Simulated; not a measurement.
**CoO2: what changed settings do**

The task: vary one input for CoO2 at random, run each variation, and where one fails, undo its changes one group at a time.

Computed with an electronic-structure code (DFT PBE, scalar-relativistic, plane waves, PAW for the reference; the trials change it, as their inputs show, unless a step's input says otherwise).

4 further runs of the same task are left out: 2 that didn't finish, 2 set aside as unsound or not needed.

## 1. Starting point

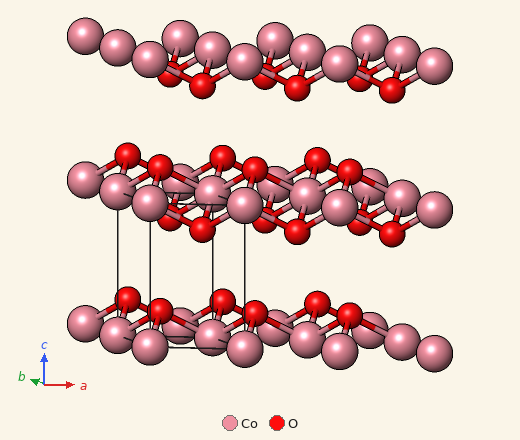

The starting structure, seen slightly off an axis (cobalt pink, oxygen red). 3×2×2 cells are drawn. Atoms on the faces are drawn again on the opposite ones.

Structure file:

```
Co O
1.0
     2.82080    0.00000    0.00000
    -1.41040    2.44288    0.00000
     0.00000    0.00000    4.24030
Co O
1 2
Direct
  0.00000 0.00000 0.00000
  0.33333 0.66667 0.20000
  0.66667 0.33333 0.80000
```

Source of the structure: the Crystallography Open Database. It is taken as it stands there.

## 2. The reference input

input.yaml reads:

```yaml
crystal:
  lattice:
    - [2.8207980692, 0.0, 0.0]
    - [-1.4103990346, 2.4428827869, 0.0]
    - [0.0, 0.0, 4.2403]
  atoms:
    - { symbol: Co, position: [0.0, 0.0, 0.0], spin: 3.0 }
    - { symbol: O, position: [0.3333333333, 0.6666666667, 0.2] }
    - { symbol: O, position: [0.6666666667, 0.3333333333, 0.8] }
basis:
  ecutwfc: 420
kpoints:
  mp_grid: { grid: [6, 6, 4] }
hamiltonian:
  xc: pbe
scf:
  occupations: { method: gaussian, width: 0.1 }
  lower_state_search: "off"
output:
  forces: true
  stress: true
  eigenvalues: true
  populations: true
magnetization:
  spin_polarized: true
```

It was run beforehand and gave: -2086.1800 eV/atom at zero smearing, pressure 13.50 GPa, largest force 1.401 eV/Å, no gap on the mesh, site moments Co +0.46, O +0.08 (×2) μB, in 18 SCF cycles and 8.2 s.

These settings were drawn at random to show what each does; none of the numbers is a converged property of the crystal. Energies are extrapolated to zero smearing. Many trials also carry a cap on SCF cycles, which stays when other changes are undone.

## 3. Trial 1

input.yaml: that of step 2 with these lines changed.

```diff
@@ -6,3 +6,3 @@
   atoms:
-    - { symbol: Co, position: [0.0, 0.0, 0.0], spin: 3.0 }
+    - { symbol: Co, position: [0.0, 0.0, 0.0], spin: 0.51 }
     - { symbol: O, position: [0.3333333333, 0.6666666667, 0.2] }
@@ -16,3 +16,3 @@
 scf:
-  occupations: { method: gaussian, width: 0.1 }
+  occupations: { method: fermi_dirac }
   lower_state_search: "off"
```

Run with:

```
$ dft run input.yaml --threads 1 --pin off --max-ram 1331MiB --backend cpu --events-out ev --progress --plain --runs-dir out
```

Log (excerpt; [...] marks lines left out):

```text
[...]
SCF converged after 19 iterations
Magnetization: 0.6252 μB (14.8126 up, 14.1874 down)
Absolute magnetization: 0.6317 μB (∫|ρ↑−ρ↓|, with the PAW one-centre terms)
Spin contamination: 0.0016 ħ² per cell (⟨S²⟩ above its minimum at these occupations)
Per-site moments (μB) at R_I (Å): [(0.4283853201169882, 0.7574185610952737), (0.06999500181456504, 0.7574185610952738), (0.06999500181456503, 0.7574185610952737)]
Free energy (F): -6258.582392 eV
[...]
E sigma→0 (E₀):  -6258.541338 eV
Entropy (-TS):   -0.082109 eV (-27.370 meV/atom)
Fermi energy:    8.849073 eV
[...]
--- Forces (eV/Å), atoms counted from 1 ---
  atom   1  Co    -0.00000000     0.00000000     0.00000000
  atom   2  O     -0.00000000     0.00000000     1.41166666
  atom   3  O      0.00000000    -0.00000000    -1.41166666
[...]
--- Stress (GPa, compression-positive) ---
       12.519933      -0.000000       0.000000
       -0.000000      12.519933       0.000000
        0.000000       0.000000      15.913402
  P = ⅓ Tr σ = 13.6511 GPa (136.511 kbar)
--- Band table (eV; the first three rows and the last of 48) ---
  k-point 0 ↑: bands = ["-87.1702", "-50.4495", "-50.4495", "-50.2811", "-11.5917", "-8.4468", "2.5242", "2.5563", "2.5563", "6.9300", "6.9300", "7.3151", "7.3151", "7.7800", "8.9233", "11.7743", "11.7743", "16.7239", "19.9384"]
[...]
--- Löwdin populations: 3 sites ---
  site symbol       q [e]    m [muB]
     0     Co     15.7876     0.4377
     1      O      6.5542     0.0930
     2      O      6.5542     0.0930
  spilling = 0.003589 (of n_electrons = 29.000000)
```

Wall time 9.1 s (1 thread of an x86-64 CPU, shared host); peak memory 0.3 GiB.

The run converges in 19 SCF iterations on 24 irreducible k-points: energy 0.40 meV per atom below the reference, pressure 13.65 GPa, largest force 1.412 eV/Å, no gap on the mesh, cell moment 0.63 μB.

## 4. Trial 2

input.yaml: that of step 2 with these lines changed.

```diff
@@ -6,3 +6,3 @@
   atoms:
-    - { symbol: Co, position: [0.0, 0.0, 0.0], spin: 3.0 }
+    - { symbol: Co, position: [0.0, 0.0, 0.0], spin: 0.51 }
     - { symbol: O, position: [0.3333333333, 0.6666666667, 0.2] }
@@ -15,4 +15,5 @@
   xc: pbe
+  dispersion: d3bj
 scf:
-  occupations: { method: gaussian, width: 0.1 }
+  occupations: { method: methfessel_paxton, width: 0.0079 }
   lower_state_search: "off"
```

Run with:

```
$ dft run input.yaml --threads 1 --pin off --max-ram 1331MiB --backend cpu --events-out ev --progress --plain --runs-dir out
```

Log (excerpt; [...] marks lines left out):

```text
Warning: RAYON_NUM_THREADS=1 ignored (pool sized by the plan → 1); use --threads N
[...]
Pseudopotentials: kind: paw
Pseudopotential: Co, paw, valence charge 17, recommended cutoff 420 eV (normal), Co.paw
Pseudopotential: O, paw, valence charge 6, recommended cutoff 420 eV (normal), O.paw
Functional definition: PBE
[...]
Crystal: 3 atoms, lattice volume = 29.219 Å³
Basis set: ecut = 420 eV, 579 PW (Γ), exchange–correlation on 40×40×60 points (8 copies of the dense FFT grid, shifted against one another)
Bands: 19, of which v1, the nominal top of the filled ones, is band 15 counted from 1 (14 counted from 0)
Symmetry: 12 space group operations
Space group: P-3m1 (ITA 164), of the structure as read, at distance tolerance 3.1e-5 Å
Magnetic group: BNS 164.85 (UNI 1315), of the structure as read, at distance tolerance 3.1e-5 Å
k-points: 24 of 144
[...]
Starting moments: Σ|m| = 0.51 μB on 1 of 3 sites
[...]
Free energy (F): -6259.011204 eV
[...]
E sigma→0 (E₀):  -6259.011204 eV
Entropy (-TS):   0.000001 eV (0.000 meV/atom)
Fermi energy:    8.881090 eV
[...]
--- Forces (eV/Å), atoms counted from 1 ---
  atom   1  Co    -0.00000000     0.00000000     0.00000000
  atom   2  O     -0.00000000     0.00000000     1.40570659
  atom   3  O      0.00000000    -0.00000000    -1.40570659
[...]
--- Stress (GPa, compression-positive) ---
        9.694249      -0.000000       0.000000
       -0.000000       9.694249      -0.000000
        0.000000       0.000000      12.852713
  P = ⅓ Tr σ = 10.7471 GPa (107.471 kbar)
--- Band table (eV; the first three rows and the last of 48) ---
  k-point 0 ↑: bands = ["-87.2091", "-50.4672", "-50.4672", "-50.3593", "-11.5954", "-8.4537", "2.5001", "2.5501", "2.5501", "6.8998", "6.8998", "7.3104", "7.3104", "7.7701", "8.8585", "11.7620", "11.7620", "16.7147", "19.9284"]
[...]
--- Löwdin populations: 3 sites ---
  site symbol       q [e]    m [muB]
     0     Co     15.7871     0.4928
     1      O      6.5544     0.1069
     2      O      6.5544     0.1069
  spilling = 0.003591 (of n_electrons = 29.000000)
```

It took 8.3 s on 1 thread of an x86-64 CPU, shared host; peak memory 0.31 GiB.

The run converges in 17 SCF iterations on 24 irreducible k-points: pressure 10.75 GPa, largest force 1.406 eV/Å, no gap on the mesh, cell moment 0.71 μB. It warns that the state wasn't tested for a lower one.

## 5. Trial 3

input.yaml reads:

```yaml
crystal:
  lattice:
    - [2.8207980692, 0.0, 0.0]
    - [-1.4103990346, 2.4428827869, 0.0]
    - [0.0, 0.0, 4.2403]
  atoms:
    - { symbol: Co, position: [0.0, 0.0, 0.0], spin: 0.51 }
    - { symbol: O, position: [0.3333333333, 0.6666666667, 0.2] }
    - { symbol: O, position: [0.6666666667, 0.3333333333, 0.8] }
basis:
  ecutwfc: 420
kpoints:
  mp_grid: { grid: [4, 1, 3] }
hamiltonian:
  xc: pbe
  dispersion: true
scf:
  occupations: { method: gaussian, width: 0.1 }
  self_checks: high
  max_iter: 50
output:
  forces: true
  stress: true
  eigenvalues: true
  populations: true
  optics: { e_range: [0, 10], sigma: 0.2 }
magnetization:
  spin_polarized: true
```

Run with:

```
$ dft run input.yaml --threads 1 --pin off --max-ram 1331MiB --backend cpu --events-out ev --progress --plain --runs-dir out
```

Log:

```text
Error: YAML parse error: error: line 16 column 15: hamiltonian.dispersion: expected `none`, `rvv10`, `d3bj`, `d3bjatm`, `d4` or a map `{method: …, s8: …, a1: …, a2_bohr: …}` (numbers without units, a2 in bohr) or `{method: …, functional: …}`, got a boolean
  --> <input>:16:15
   |
14 | hamiltonian:
15 |   xc: pbe
16 |   dispersion: true
   |               ^ hamiltonian.dispersion: expected `none`, `rvv10`, `d3bj`, `d3bjatm`, `d4` or a map `{method: …, s8: …, a1: …, a2_bohr: …}` (numbers without units, a2 in bohr) or `{method: …, functional: …}`, got a boolean
17 | scf:
18 |   occupations: { method: gaussian, width: 0.1 }
   |
```

Run time: 0.05 s. Hardware: 1 thread, shared host; peak memory 0.05 GiB.

The program refuses the input.

## 6. Trial 3, with the dispersion correction set back

input.yaml: that of step 5 with these lines changed.

```diff
@@ -15,3 +15,2 @@
   xc: pbe
-  dispersion: true
 scf:
```

Run with:

```
$ dft run input.yaml --threads 1 --pin off --max-ram 1331MiB --backend cpu --events-out ev --progress --plain --runs-dir out
```

Log (excerpt; [...] marks lines left out):

```text
Warning: crystal.symmetry: narrowed to the stabiliser of the k-point mesh — unitary ops 12 → 4; excluded 8 operations that carry a point of the 4×1×3 mesh (shift [0, 0, 0]) off the mesh (the run samples exactly the mesh kpoints.mp_grid names, as under crystal.symmetry.detect: false, and [...]
Warning: RAYON_NUM_THREADS=1 ignored (pool sized by the plan → 1); use --threads N
[...]
Pseudopotentials: kind: paw
Pseudopotential: Co, paw, valence charge 17, recommended cutoff 420 eV (normal), Co.paw
Pseudopotential: O, paw, valence charge 6, recommended cutoff 420 eV (normal), O.paw
Functional definition: PBE
[...]
Crystal: 3 atoms, lattice volume = 29.219 Å³
Basis set: ecut = 420 eV, 579 PW (Γ), exchange–correlation on 40×40×60 points (8 copies of the dense FFT grid, shifted against one another)
Bands: 19, of which v1, the nominal top of the filled ones, is band 15 counted from 1 (14 counted from 0)
Symmetry: 4 space group operations
k-points: 7 of 12
[...]
Starting moments: Σ|m| = 0.51 μB on 1 of 3 sites
[...]
Free energy (F): -6257.585156 eV
[...]
E sigma→0 (E₀):  -6257.580807 eV
Entropy (-TS):   -0.008699 eV (-2.900 meV/atom)
Fermi energy:    8.882393 eV
[...]
--- Forces (eV/Å), atoms counted from 1 ---
  atom   1  Co     0.00000000     0.00000000     0.00000000
  atom   2  O     -0.38151569    -0.22026819     0.30859518
  atom   3  O      0.38151569     0.22026819    -0.30859518
[...]
--- Stress (GPa, compression-positive) ---
       13.395042      -3.014874      -3.434673
       -3.014874      16.876319      -1.983009
       -3.434674      -1.983010       9.004549
  P = ⅓ Tr σ = 13.0920 GPa (130.920 kbar)
--- Band table (eV; the first three rows and the last of 14) ---
  k-point 0 ↑: bands = ["-87.1623", "-50.4491", "-50.3870", "-50.3077", "-11.3337", "-8.2050", "2.5209", "2.6967", "2.7183", "7.0658", "7.1838", "7.5700", "7.5759", "8.0259", "8.7114", "11.8740", "11.8916", "16.7445", "20.0049"]
[...]
--- Löwdin populations: 3 sites ---
  site symbol       q [e]    m [muB]
     0     Co     15.9827     0.4900
     1      O      6.4599     0.0958
     2      O      6.4599     0.0958
  spilling = 0.003363 (of n_electrons = 29.000000)
```

It took 38 s on 1 thread of an x86-64 CPU, shared host; peak memory 0.53 GiB.

The run converges in 15 SCF iterations on 7 irreducible k-points: energy 320 meV per atom above the reference, pressure 13.09 GPa, largest force 0.538 eV/Å, no gap on the mesh, cell moment 0.68 μB. It warns that the mesh lowers the symmetry.

## 7. Trial 4

input.yaml reads:

```yaml
crystal:
  lattice:
    - [2.8207980692, 0.0, 0.0]
    - [-1.4103990346, 2.4428827869, 0.0]
    - [0.0, 0.0, 4.2403]
  atoms:
    - { symbol: Co, position: [0.0, 0.0, 0.0], spin: 0.51 }
    - { symbol: O, position: [0.3333333333, 0.6666666667, 0.2] }
    - { symbol: O, position: [0.6666666667, 0.3333333333, 0.8] }
total_charge: -0.1
basis:
  ecutwfc: 420
kpoints:
  mp_grid: { grid: [6, 6, 4], kspacing: 0.4 }
hamiltonian:
  xc: lda
scf:
  occupations: { method: gaussian, width: 0.1 }
  lower_state_search: "off"
  n_extra_bands: 2
  max_iter: 83
output:
  forces: true
  stress: true
  eigenvalues: true
  populations: true
magnetization:
  spin_polarized: true
relax:
  adjacent_minimum: "off"
  f_tol: tight
```

Run with:

```
$ dft run input.yaml --threads 1 --pin off --max-ram 1331MiB --backend cpu --events-out ev --progress --plain --runs-dir out
```

Log:

```text
Error: YAML parse error: error: line 31 column 10: expected `<number> [<unit>]`, got `tight`
  --> <input>:31:10
   |
29 | relax:
30 |   adjacent_minimum: "off"
31 |   f_tol: tight
   |          ^ expected `<number> [<unit>]`, got `tight`
```

It took 0.05 s on 1 thread, shared host; peak memory 0.05 GiB.

The program refuses the input.

## 8. Trial 4, with the task set back

input.yaml: that of step 7 with these lines changed.

```diff
@@ -28,4 +28 @@
   spin_polarized: true
-relax:
-  adjacent_minimum: "off"
-  f_tol: tight
```

Run with:

```
$ dft run input.yaml --threads 1 --pin off --max-ram 1331MiB --backend cpu --events-out ev --progress --plain --runs-dir out
```

Log:

```text
Error: invalid value for `kpoints.mp_grid.kspacing`: mutually exclusive with `grid` — set one or the other
```

Run time: 0.44 s. Hardware: 1 thread, shared host; peak memory 0.09 GiB.

The program refuses the input.

## 9. Trial 4, with the k-points set back

input.yaml: that of step 8 with these lines changed.

```diff
@@ -13,3 +13,3 @@
 kpoints:
-  mp_grid: { grid: [6, 6, 4], kspacing: 0.4 }
+  mp_grid: { grid: [6, 6, 4] }
 hamiltonian:
```

Run with:

```
$ dft run input.yaml --threads 1 --pin off --max-ram 1331MiB --backend cpu --events-out ev --progress --plain --runs-dir out
```

Log (excerpt; [...] marks lines left out):

```text
Warning: the band count 17 (scf.n_extra_bands) hosts the net moment |M| = 0.5100 μB (N_el = 29.1) but caps the reachable moment at 2·n_bands − N_el = 4.9000 μB, below the 19 bands that the automatic rule leaves for it — a moment growing past the seed, or the majority channel's smearing [...]
Warning: RAYON_NUM_THREADS=1 ignored (pool sized by the plan → 1); use --threads N
scf.n_extra_bands = 2 over 15 filled bands (N_el = 29.1): the run solves 17 bands
[...]
Pseudopotentials: kind: paw
Pseudopotential: Co, paw, valence charge 17, recommended cutoff 420 eV (normal), Co.paw
Pseudopotential: O, paw, valence charge 6, recommended cutoff 420 eV (normal), O.paw
Functional definition: SPW92
[...]
Crystal: 3 atoms, lattice volume = 29.219 Å³
Basis set: ecut = 420 eV, 579 PW (Γ)
Bands: 17, of which v1, the nominal top of the filled ones, is band 15 counted from 1 (14 counted from 0)
Symmetry: 12 space group operations
Space group: P-3m1 (ITA 164), of the structure as read, at distance tolerance 3.1e-5 Å
[...]
Per-site moments (μB) at R_I (Å): [(0.3526259511839552, 0.7574185610952737), (0.05796223929161298, 0.7574185610952738), (0.057962239291613066, 0.7574185610952737)]
Free energy (F): -6170.105388 eV
[...]
E sigma→0 (E₀):  -6170.098424 eV
Entropy (-TS):   -0.013929 eV (-4.643 meV/atom)
Fermi energy:    8.627303 eV
[...]
--- Forces (eV/Å), atoms counted from 1 ---
  atom   1  Co    -0.00000000     0.00000000     0.00000000
  atom   2  O     -0.00000000     0.00000000     0.62423117
  atom   3  O      0.00000000    -0.00000000    -0.62423117
[...]
--- Stress (GPa, compression-positive) ---
       -5.726158      -0.000000      -0.000000
       -0.000000      -5.726158       0.000000
        0.000000       0.000000       3.255678
  P = ⅓ Tr σ = -2.7322 GPa (-27.322 kbar)
--- Band table (eV; the first three rows and the last of 48) ---
  k-point 0 ↑: bands = ["-86.5130", "-50.2242", "-50.2242", "-50.0160", "-11.6935", "-8.4201", "2.1665", "2.1914", "2.1914", "6.8014", "6.8014", "6.9764", "6.9764", "7.4686", "8.7838", "11.4582", "11.4582"]
[...]
--- Löwdin populations: 3 sites ---
  site symbol       q [e]    m [muB]
     0     Co     15.8611     0.3623
     1      O      6.5628     0.0760
     2      O      6.5628     0.0760
  spilling = 0.003893 (of n_electrons = 29.100000)
```

Run time: 10 s. Hardware: 1 thread of an x86-64 CPU, shared host; peak memory 0.3 GiB.

The run converges in 19 SCF iterations on 24 irreducible k-points: pressure -2.73 GPa (with the neutralising background of the charged cell), largest force 0.624 eV/Å, no gap on the mesh, cell moment 0.52 μB.

## 10. Results

| trial | keys drawn | first outcome | set back | last run, energy against the reference (per atom) | its CPU time |
| --- | --- | --- | --- | --- | --- |
| 1 | the occupations | converged | none | -0.40 meV | 6.9 s |
| 2 | the dispersion correction, the occupations | converged | none | n/a | 7 s |
| 3 | the dispersion correction, the k-points, the search for lower states, the task | refused | the dispersion correction | 320 meV | 32 s |
| 4 | the band count, the charge, the k-points, the task, the functional | refused | the task, the k-points | n/a | 7.3 s |

Of the 4 drawn inputs in this table 2 converged at once. Energies (at zero smearing) are compared only where functional, U, dispersion, potentials, charge, fields and number of atoms are the reference's. These settings were drawn at random to show what each does; none of the numbers is a converged property of the crystal.
